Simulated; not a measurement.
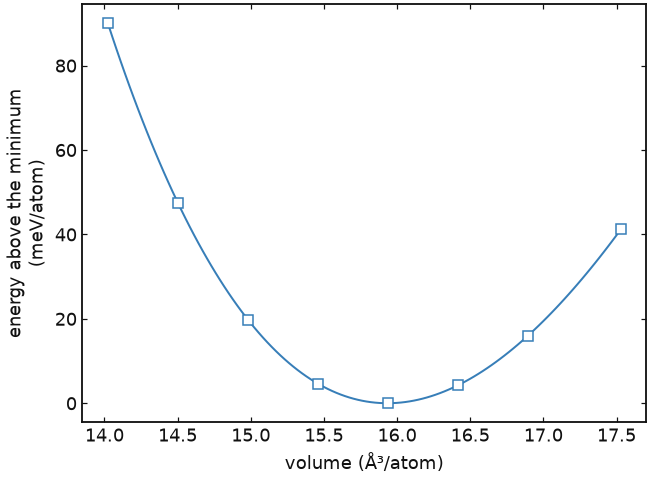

The figure shows the energy above the minimum against volume for TiGa₃, space group I4/mmm (No. 139).

The given structure:
```
Ti Ga
1.0
    -1.90068    1.90068    4.41114
     1.90068   -1.90068    4.41114
     1.90068    1.90068   -4.41114
Ti Ga
1 3
Direct
  0.00000 0.00000 0.00000
  0.50000 0.50000 0.00000
  0.75000 0.25000 0.50000
  0.25000 0.75000 0.50000
```

Computed with an electronic-structure code: third-order Birch-Murnaghan fit to density functional energies at scaled volumes of the given relaxed cell, shape and atoms relaxed at each volume; energies count from the fitted minimum; plane waves with PAW datasets, Γ-centred k mesh. Level: PBE, no spin polarisation.

```tsv
setting	value
wave cutoff	420 eV
k mesh	16×16×16
occupations	Gaussian
smearing width	0.1 eV
```

> What equilibrium volume and bulk modulus follow from the curve?

A third-order Birch–Murnaghan fit gives V0 = 15.93 Å³/atom, B0 = 98.9 GPa and B′ = 4.7.

> Is there a gap?

No, the levels on the k mesh show a metal at every point.

Wall-clock times with 4 atoms in the input, where recorded: PBE fixed-volume relaxation (7 runs), 2 to 2.5 min each; PBE cell relaxation, 3.1 min. They ran on one thread of Arm Neoverse V1. This isn't a like-for-like benchmark. The hosts were shared, and the program was a development build.
